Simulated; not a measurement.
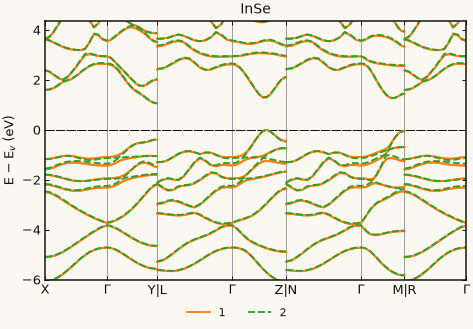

Band structures of InSe, space group C2/m, 4 atoms in the primitive cell (a = 6.18 Å, b = 6.18 Å, c = 5.07 Å, α = 108.68°, β = 108.68°, γ = 38.85°), by two methods on the same cell. Each is counted from its own valence-band top.

> Which curve is which? The methods: PBEsol+SOC, PBEsol.

1 is PBEsol+SOC; 2 is PBEsol. PBEsol+SOC gives a gap of 1.06 eV along the path and PBEsol gives a gap of 1.07 eV along the path. Spin-orbit coupling splits levels that are degenerate without it.

Settings. PBEsol+SOC: built-in PAW, spin-orbit coupling, no magnetisation, 7×7×6 k mesh, 420 eV cutoff, Fermi-Dirac smearing of 0.05 eV. PBEsol: built-in PAW, no spin polarisation, no spin-orbit coupling, 7×7×6 k mesh, 420 eV cutoff, Fermi-Dirac smearing of 0.05 eV.

In reduced coordinates of the cell that was run, X is (0, 0.5, 0), Y is (0, 0, −0.5), L is (0, 0.5, −0.5), Z is (−0.5, −0.5, 0.5), N is (−0.5, 0, 0.5), M is (−0.5, −0.5, 0) and R is (−0.5, 0, 0). Bands are joined in order of energy. The PAW data sets were made with another functional. LDA, GGA and most meta-GGA functionals understate gaps. The cell comes from a database of computed structures, and whether it is the stable form of this composition wasn't checked.

Wall time of the runs with 4 atoms in the input: PBEsol band structure, 27 s on one thread of Intel Xeon at 2.3 GHz; PBEsol band structure with spin-orbit coupling, 67 s on 2 threads of Intel Xeon 6975P-C (Granite Rapids). The times give a sense of scale, and aren't a controlled comparison. The hosts were shared, and the program was a development build.
